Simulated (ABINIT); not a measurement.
**Optical-spectrum calculation, with input and output: BAs (part 2 of 2)**

Continued. System: BAs (F-43m, 2 atoms in the cell). Method: Kohn-Sham DFT of a periodic cell, PBE, PseudoDojo NC SR PBE v0.4.1 standard, no spin polarisation (ABINIT 10.8.3); cutoff 1034.03 eV, 6×6×6 k-mesh, fixed occupations. The structure derives from an entry of the Crystallography Open Database.

Geometry of the input (Å; fractional positions):
```
0.0000  2.3885  2.3885
2.3885  0.0000  2.3885
2.3885  2.3885  0.0000
As 0.7500  0.7500  0.7500
B  0.0000  0.0000  0.0000
```

## Log, continued
```
     iter   Etot(hartree)      deltaE(h)  residm     vres2
 ETOT  1  -105.65929984342    -1.057E+02 2.110E+00 1.205E+03
 ETOT  2  -108.65347596370    -2.994E+00 3.356E-02 2.083E+03
 ETOT  3  -108.96193215514    -3.085E-01 7.141E-03 2.698E+02
 ETOT  4  -108.94959928243     1.233E-02 1.645E-04 3.440E+02
 ETOT  5  -109.00826189051    -5.866E-02 1.037E-03 4.333E+00
 ETOT  6  -109.00889509116    -6.332E-04 6.206E-05 1.067E+00
 ETOT  7  -109.00905804412    -1.630E-04 5.769E-06 1.312E-01
 ETOT  8  -109.00908093798    -2.289E-05 3.778E-07 2.168E-04
 ETOT  9  -109.00908100808    -7.011E-08 1.905E-08 2.250E-05
 ETOT 10  -109.00908101225    -4.174E-09 1.838E-10 2.518E-06
 ETOT 11  -109.00908101273    -4.767E-10 1.373E-11 2.029E-09
 ETOT 12  -109.00908101273    -7.958E-13 1.766E-13 3.427E-10
 ETOT 13  -109.00908101273     5.969E-13 1.496E-14 3.182E-11
 ETOT 14  -109.00908101273    -1.037E-12 4.969E-16 2.502E-12
 ETOT 15  -109.00908101273    -4.974E-13 3.439E-17 2.645E-15

 At SCF step   15       vres2   =  2.65E-15 < tolvrs=  1.00E-12 =>converged.

 Cartesian components of stress tensor (hartree/bohr^3)
  sigma(1 1)= -4.47589437E-05  sigma(3 2)=  0.00000000E+00
  sigma(2 2)= -4.47589437E-05  sigma(3 1)=  0.00000000E+00
  sigma(3 3)= -4.47589437E-05  sigma(2 1)=  0.00000000E+00

--- !ResultsGS
iteration_state: {dtset: 1, }
comment   : Summary of ground state results
lattice_vectors:
- [  0.0000000,   4.5136109,   4.5136109, ]
- [  4.5136109,   0.0000000,   4.5136109, ]
- [  4.5136109,   4.5136109,   0.0000000, ]
lattice_lengths: [   6.38321,    6.38321,    6.38321, ]
lattice_angles: [ 60.000,  60.000,  60.000, ] # degrees, (23, 13, 12)
lattice_volume:   1.8390873E+02
convergence: {deltae: -4.974E-13, res2:  2.645E-15, residm:  3.439E-17, diffor: null, }
etotal    :  -1.09009081E+02
entropy   :   0.00000000E+00
fermie    :   2.33190521E-01
cartesian_stress_tensor: # hartree/bohr^3
- [ -4.47589437E-05,   0.00000000E+00,   0.00000000E+00, ]
- [  0.00000000E+00,  -4.47589437E-05,   0.00000000E+00, ]
- [  0.00000000E+00,   0.00000000E+00,  -4.47589437E-05, ]
pressure_GPa:   1.3169E+00
xred      :
- [  7.5000E-01,   7.5000E-01,   7.5000E-01, As]
- [  0.0000E+00,   0.0000E+00,   0.0000E+00,  B]
cartesian_forces: # hartree/bohr
- [ -0.00000000E+00,  -0.00000000E+00,  -0.00000000E+00, ]
- [ -0.00000000E+00,  -0.00000000E+00,  -0.00000000E+00, ]
force_length_stats: {min:   0.00000000E+00, max:   0.00000000E+00, mean:   0.00000000E+00, }
...

 Integrated electronic density in atomic spheres:
 ------------------------------------------------
 Atom  Sphere_radius  Integrated_density
    1        2.00000         12.46479709
    2        2.00000          2.55668640
================================================================================

 ----iterations are completed or convergence reached----

 Mean square residual over all n,k,spin=   19.162E-19; max=  34.389E-18
 reduced coordinates (array xred) for    2 atoms
       0.750000000000      0.750000000000      0.750000000000
       0.000000000000      0.000000000000      0.000000000000
 rms dE/dt=  0.0000E+00; max dE/dt=  0.0000E+00; dE/dt below (all hartree)
    1       0.000000000000      0.000000000000      0.000000000000
    2       0.000000000000      0.000000000000      0.000000000000

 cartesian coordinates (angstrom) at end:
    1      3.58275000003832     3.58275000003832     3.58275000003832
    2      0.00000000000000     0.00000000000000     0.00000000000000

 cartesian forces (hartree/bohr) at end:
    1     -0.00000000000000    -0.00000000000000    -0.00000000000000
    2     -0.00000000000000    -0.00000000000000    -0.00000000000000
 frms,max,avg= 0.0000000E+00 0.0000000E+00   0.000E+00  0.000E+00  0.000E+00 h/b

 cartesian forces (eV/Angstrom) at end:
    1     -0.00000000000000    -0.00000000000000    -0.00000000000000
    2     -0.00000000000000    -0.00000000000000    -0.00000000000000
 frms,max,avg= 0.0000000E+00 0.0000000E+00   0.000E+00  0.000E+00  0.000E+00 e/A
 length scales=  6.383209681739  6.383209681739  6.383209681739 bohr
              =  3.377849093700  3.377849093700  3.377849093700 angstroms
 Fermi (or HOMO) energy (hartree) =   0.23319   Average Vxc (hartree)=  -0.41173
 Eigenvalues (hartree) for nkpt=  28  k points:
 kpt#   1, nband=  9, wtk=  0.02778, kpt= -0.0833 -0.1667  0.0000 (reduced coord)
  -1.07865   -1.07855   -1.07854   -1.07794   -1.07790   -0.30933    0.15525    0.19906
   0.21191
 prteigrs : prtvol=0 or 1, do not print more k-points.

--- !EnergyTerms
iteration_state     : {dtset: 1, }
comment             : Components of total free energy in Hartree
kinetic             :  7.83028250429987E+01
hartree             :  3.04844047796648E+01
xc                  : -2.50085067124910E+01
Ewald energy        : -6.34210613324058E+01
psp_core            :  3.16109552447052E+00
local_psp           : -8.02176970662564E+01
non_local_psp       : -5.23101412487135E+01
total_energy        : -1.09009081012733E+02
total_energy_eV     : -2.96628820775690E+03
band_energy         : -1.07834324788183E+01
...

 Cartesian components of stress tensor (hartree/bohr^3)
  sigma(1 1)= -4.47589437E-05  sigma(3 2)=  0.00000000E+00
  sigma(2 2)= -4.47589437E-05  sigma(3 1)=  0.00000000E+00
  sigma(3 3)= -4.47589437E-05  sigma(2 1)=  0.00000000E+00

-Cartesian components of stress tensor (GPa)         [Pressure=  1.3169E+00 GPa]
- sigma(1 1)= -1.31685359E+00  sigma(3 2)=  0.00000000E+00
- sigma(2 2)= -1.31685359E+00  sigma(3 1)=  0.00000000E+00
- sigma(3 3)= -1.31685359E+00  sigma(2 1)=  0.00000000E+00

================================================================================
== DATASET  2 ==================================================================

--- !DatasetInfo
iteration_state: {dtset: 2, }
dimensions: {natom: 2, nkpt: 28, mband: 19, nsppol: 1, nspinor: 1, nspden: 1, mpw: 2071, }
cutoff_energies: {ecut:  38.0, pawecutdg:  -1.0, }
electrons: {nelect:   1.80000000E+01, charge:   0.00000000E+00, occopt:   1.00000000E+00, tsmear:   1.00000000E-02, }
meta: {optdriver: 0, ionmov: 0, optcell: 0, iscf: -2, paral_kgb: 0, }
...

 mkfilename : getden/=0, take file _DEN from output of DATASET   1.

 Exchange-correlation functional for the present dataset will be:
  GGA: Perdew-Burke-Ernzerhof functional - ixc=11
  J.P.Perdew, K.Burke, M.Ernzerhof, PRL 77, 3865 (1996)

 Real(R)+Recip(G) space primitive vectors, cartesian coordinates (Bohr,Bohr^-1):
 R(1)=  0.0000000  4.5136109  4.5136109  G(1)= -0.1107761  0.1107761  0.1107761
 R(2)=  4.5136109  0.0000000  4.5136109  G(2)=  0.1107761 -0.1107761  0.1107761
 R(3)=  4.5136109  4.5136109  0.0000000  G(3)=  0.1107761  0.1107761 -0.1107761
 Unit cell volume ucvol=  1.8390873E+02 bohr^3
 Angles (23,13,12)=  6.00000000E+01  6.00000000E+01  6.00000000E+01 degrees

 getcut: wavevector=  0.0000  0.0000  0.0000  ngfft=  36  36  36
         ecut(hartree)=     38.000   => boxcut(ratio)=   2.03239
--------------------------------------------------------------------------------

================================================================================
 Non-SCF case, kpt    1 ( -0.08333 -0.16667  0.00000), residuals and eigenvalues=
  1.10E-13  8.11E-13  1.67E-13  1.28E-13  4.25E-13  5.21E-13  4.50E-13  3.70E-13
  6.10E-13  5.41E-13  8.35E-13  9.31E-13  9.52E-13  9.06E-13  7.36E-13  7.05E-13
  9.01E-13  1.70E-11  1.58E-09
 -1.0786E+00 -1.0785E+00 -1.0785E+00 -1.0779E+00 -1.0779E+00 -3.0933E-01
  1.5525E-01  1.9906E-01  2.1191E-01  3.5052E-01  4.0024E-01  4.1760E-01
  4.6836E-01  6.2222E-01  6.4987E-01  7.1081E-01  7.7416E-01  8.4169E-01
  8.9360E-01
 prteigrs : prtvol=0 or 1, do not print more k-points.

--- !ResultsGS
iteration_state: {dtset: 2, }
comment   : Summary of ground state results
lattice_vectors:
- [  0.0000000,   4.5136109,   4.5136109, ]
- [  4.5136109,   0.0000000,   4.5136109, ]
- [  4.5136109,   4.5136109,   0.0000000, ]
lattice_lengths: [   6.38321,    6.38321,    6.38321, ]
lattice_angles: [ 60.000,  60.000,  60.000, ] # degrees, (23, 13, 12)
lattice_volume:   1.8390873E+02
convergence: {deltae:  0.000E+00, res2:  0.000E+00, residm:  9.951E-13, diffor:  0.000E+00, }
etotal    :  -1.09009081E+02
entropy   :   0.00000000E+00
fermie    :   2.33190521E-01
cartesian_stress_tensor: null
pressure_GPa: null
xred      :
- [  7.5000E-01,   7.5000E-01,   7.5000E-01, As]
- [  0.0000E+00,   0.0000E+00,   0.0000E+00,  B]
cartesian_forces: null
force_length_stats: {min: null, max: null, mean: null, }
...

 Integrated electronic density in atomic spheres:
 ------------------------------------------------
 Atom  Sphere_radius  Integrated_density
    1        2.00000         12.46479709
    2        2.00000          2.55668640
================================================================================

 ----iterations are completed or convergence reached----

 Mean square residual over all n,k,spin=   53.437E-14; max=  99.514E-14
 reduced coordinates (array xred) for    2 atoms
       0.750000000000      0.750000000000      0.750000000000
       0.000000000000      0.000000000000      0.000000000000

 cartesian coordinates (angstrom) at end:
    1      3.58275000003832     3.58275000003832     3.58275000003832
    2      0.00000000000000     0.00000000000000     0.00000000000000
 length scales=  6.383209681739  6.383209681739  6.383209681739 bohr
              =  3.377849093700  3.377849093700  3.377849093700 angstroms
 Eigenvalues (hartree) for nkpt=  28  k points:
 kpt#   1, nband= 19, wtk=  0.02778, kpt= -0.0833 -0.1667  0.0000 (reduced coord)
  -1.07865   -1.07855   -1.07854   -1.07794   -1.07790   -0.30933    0.15525    0.19906
   0.21191    0.35052    0.40024    0.41760    0.46836    0.62222    0.64987    0.71081
   0.77416    0.84169    0.89360
 prteigrs : prtvol=0 or 1, do not print more k-points.

================================================================================
== DATASET  3 ==================================================================

--- !DatasetInfo
iteration_state: {dtset: 3, }
dimensions: {natom: 2, nkpt: 28, mband: 15, nsppol: 1, nspinor: 1, nspden: 1, mpw: 2071, }
cutoff_energies: {ecut:  38.0, pawecutdg:  -1.0, }
electrons: {nelect:   1.80000000E+01, charge:   0.00000000E+00, occopt:   1.00000000E+00, tsmear:   1.00000000E-02, }
meta: {optdriver: 8, wfk_task: 7, }
...

 mkfilename : getwfk/=0, take file _WFK from output of DATASET   2.

 Exchange-correlation functional for the present dataset will be:
  GGA: Perdew-Burke-Ernzerhof functional - ixc=11
  J.P.Perdew, K.Burke, M.Ernzerhof, PRL 77, 3865 (1996)

--------------------------------------------------------------------------------

 Computation of velocity matrix elements (DDK)

 Parameters extracted from the Abinit header:
    ecut:     38.0
    nkpt:    864
    mband:   19
    nsppol:  1
    nspinor: 1
    useylm:  0
    inclvkb: 2
    bmin: 1, bmax: 19
    Computing diagonal and off-diagonal matrix elements
    Between band index bmin: 1, bmax: 19

== END DATASET(S) ==============================================================
================================================================================

 -outvars: echo values of variables after computation  --------
            acell      6.3832096817E+00  6.3832096817E+00  6.3832096817E+00 Bohr
           etotal1    -1.0900908101E+02
           etotal3     0.0000000000E+00
            fcart1    -0.0000000000E+00 -0.0000000000E+00 -0.0000000000E+00
                      -0.0000000000E+00 -0.0000000000E+00 -0.0000000000E+00
            fcart3     0.0000000000E+00  0.0000000000E+00  0.0000000000E+00
                       0.0000000000E+00  0.0000000000E+00  0.0000000000E+00
            rprim      0.0000000000E+00  7.0710678120E-01  7.0710678120E-01
                       7.0710678120E-01  0.0000000000E+00  7.0710678120E-01
                       7.0710678120E-01  7.0710678120E-01  0.0000000000E+00
           strten1    -4.4758943715E-05 -4.4758943715E-05 -4.4758943715E-05
                       0.0000000000E+00  0.0000000000E+00  0.0000000000E+00
           strten3     0.0000000000E+00  0.0000000000E+00  0.0000000000E+00
                       0.0000000000E+00  0.0000000000E+00  0.0000000000E+00
           xangst      3.5827500000E+00  3.5827500000E+00  3.5827500000E+00
                       0.0000000000E+00  0.0000000000E+00  0.0000000000E+00
             xred      7.5000000000E-01  7.5000000000E-01  7.5000000000E-01
                       0.0000000000E+00  0.0000000000E+00  0.0000000000E+00
 Calculation completed.
```

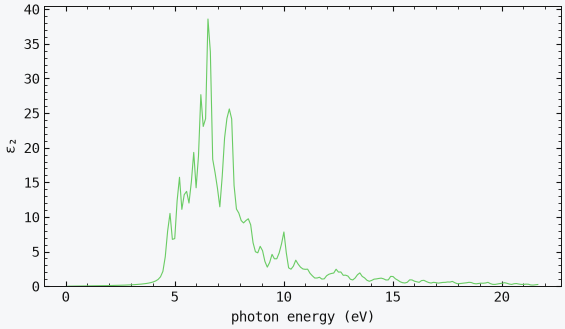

Fig. 1: Imaginary part of the dielectric function (first component that the program prints). The highest peak, 38.6, lies at 6.53 eV.
